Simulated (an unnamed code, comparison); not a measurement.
System: Pb₂SnO₄, space group P4_2/mbc (No. 135).

Calculation (unnamed code): density functional and related methods for the ideal system with static nuclei, beside a published experiment.

The measurement: single-crystal X-ray diffraction; hydrothermally grown crystal.

Settings: LDA: 420 eV, k mesh 4×4×4, own relaxed cell; PBE: 420 eV, k mesh 4×4×4, own relaxed cell; PBE+D3(BJ): 420 eV, k mesh 4×4×4, own relaxed cell; PBEsol: 420 eV, k mesh 4×4×4, own relaxed cell; r2SCAN: 500 eV, k mesh 4×4×4, own relaxed cell.

What does the calculation give for the lattice constant a (P4_2/mbc, standard setting) by several levels of theory beside the measured value? The cases: LDA; PBE; PBE+D3(BJ); PBEsol; r2SCAN.

The measured value is 8.7276 ± 0.0002 Å. Nearest: PBEsol. From nearest to farthest: PBEsol 8.754 (+0.3 %); PBE+D3(BJ) 8.800 (+0.8 %); r2SCAN 8.806 (+0.9 %); LDA 8.637 (−1.0 %); PBE 8.925 (+2.3 %) (values in Å). The measurement lies within the span of the levels: LDA falls short and PBE overshoots, the usual pattern of over- and underbinding.

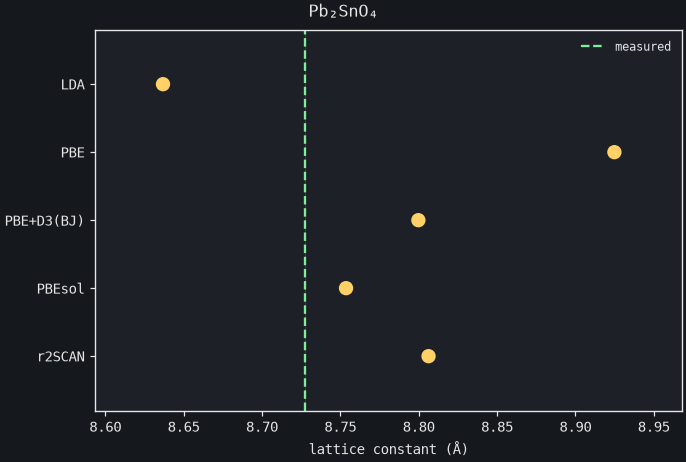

Caveats: about the measurement: Tetragonal description; the same ambient data are also refined in orthorhombic Pbam; about the measurement and the calculation: same lattice constant in the same P4_2/mbc setting; measured at finite temperature, computed with static nuclei.

Notes kept with the whole set of runs made for this paper; some concern runs or levels that aren't shown here:
- Cells, moduli and phonons were computed without spin-orbit coupling.

Wall-clock times with 28 atoms in the input, where recorded: PBE single point, 7.1 s; PBE+D3(BJ) cell relaxation, 2.5 min; PBE cell relaxation, 2.5 min; PBEsol cell relaxation, 2.5 min; LDA cell relaxation, 2.7 min; r2SCAN cell relaxation, 3 min. They ran on 8 threads of Intel Xeon Platinum 8559C (Emerald Rapids). The times give a sense of scale, and aren't a controlled comparison. The hosts were shared, so the times are rough. The unnamed code was a development build.
